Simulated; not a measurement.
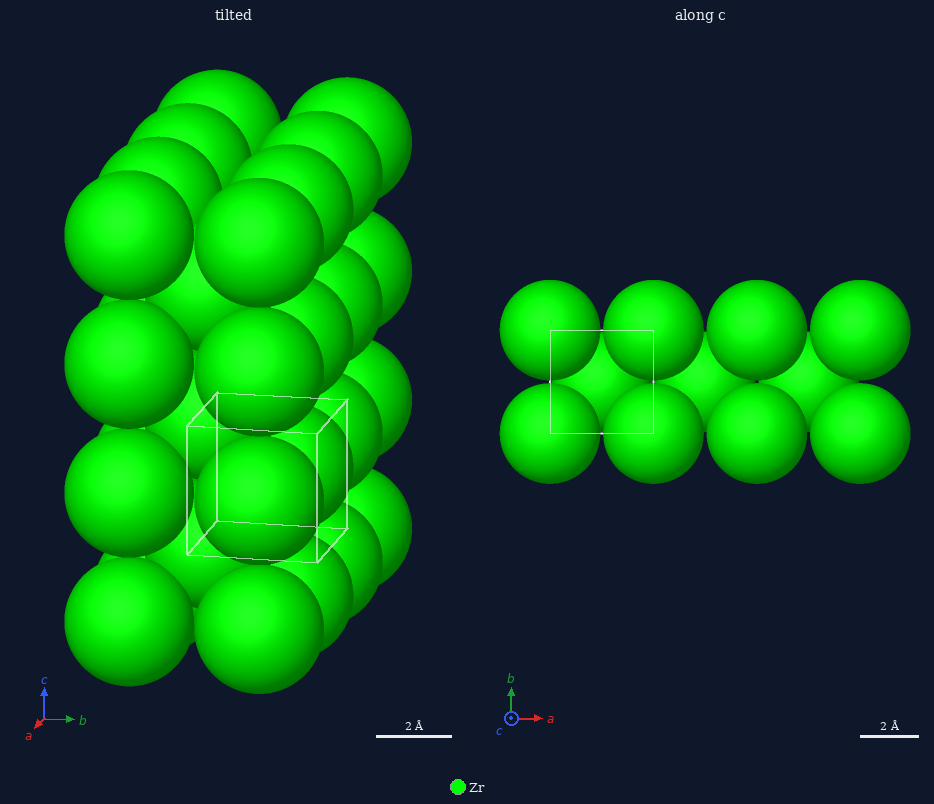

This space-filling model is shown slightly off an axis and along the c axis. The picture spans 3×1×3 cells, one conventional unit cell being drawn with solid lines.

Summary of the structure:

The element is zirconium. Space group: Im-3m (No. 229). Lattice: body-centred cubic. The prototype is body-centred cubic (W type). The cell holds two atoms. The coordination shell of Zr holds eight Zr in a cubic arrangement at about 3.1 Å. Some metal-metal contacts may not be counted.

Provenance: a structure as deposited in the Crystallography Open Database. The cell was then strained or its atoms displaced on purpose. It was the input of a calculation with the program.

At this level of theory the cell isn't at rest (stretched, at -5 GPa), so its distances can differ from those at equilibrium, the more so the softer the solid.

Time and hardware: the run behind this took 8.3 s (wall time) on one thread of Arm Neoverse V1, with a peak memory of 0.28 GiB. The host was shared, so the time is rough. The program was a development build.
